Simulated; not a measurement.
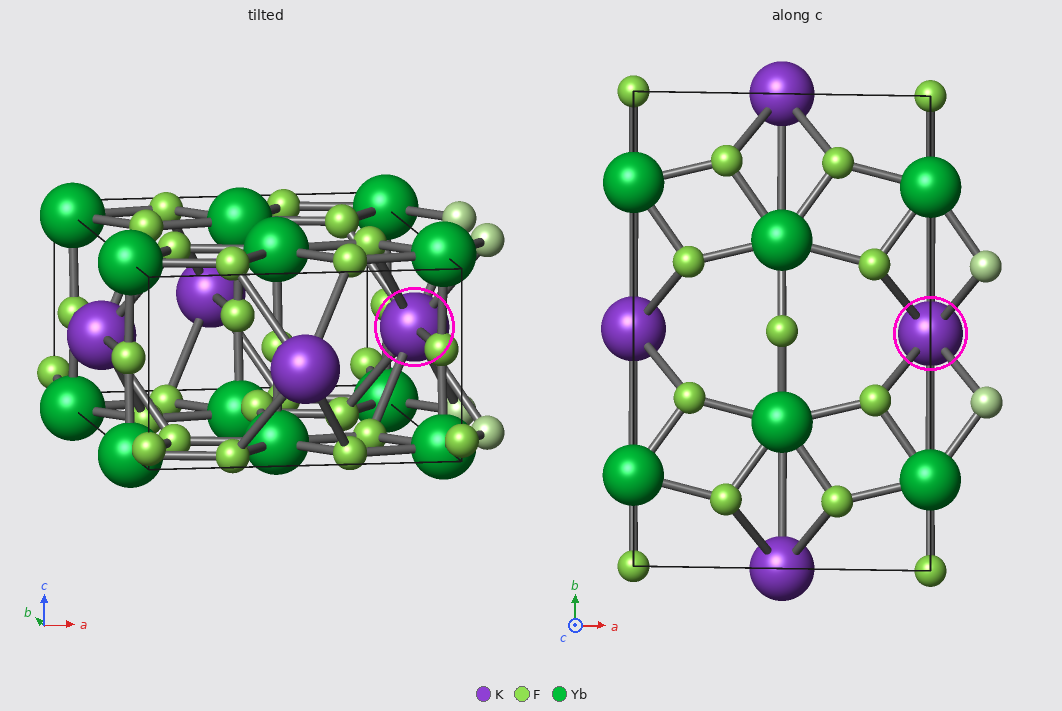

Drawn in the ball-and-stick manner and seen slightly off an axis and along the c axis. The edges of the drawn cell (a repeat of the simulation cell) are marked. The neighbours of the ringed atom that lie outside the box are added in fainter colours.

Unit-cell dimensions: a = 6.843 Å, b = 10.937 Å, c = 4.197 Å, α = 90.00°, β = 90.00°, γ = 90.91°.

The composition is KYb₂F₇.

**In how many dimensions do the bonds extend?**

The bonds build a three-dimensional framework.

**Look at the ringed atom: what is it and what does it bond to?**

It is a potassium atom, bonded to ten F at about 2.9 to 3.2 Å.

Note that this is a structure as deposited in the Crystallography Open Database, scaled to 98.6 % of the listed volume, and that it hasn't been relaxed. It went into a calculation with the program.

At this level of theory the cell isn't at rest (compressed, at 6 GPa), so its distances can differ from those at equilibrium, the more so the softer the solid.

The run behind this (10 atoms in its input) took 1.8 min of wall time on one thread (processor not recorded). The program was a development build.
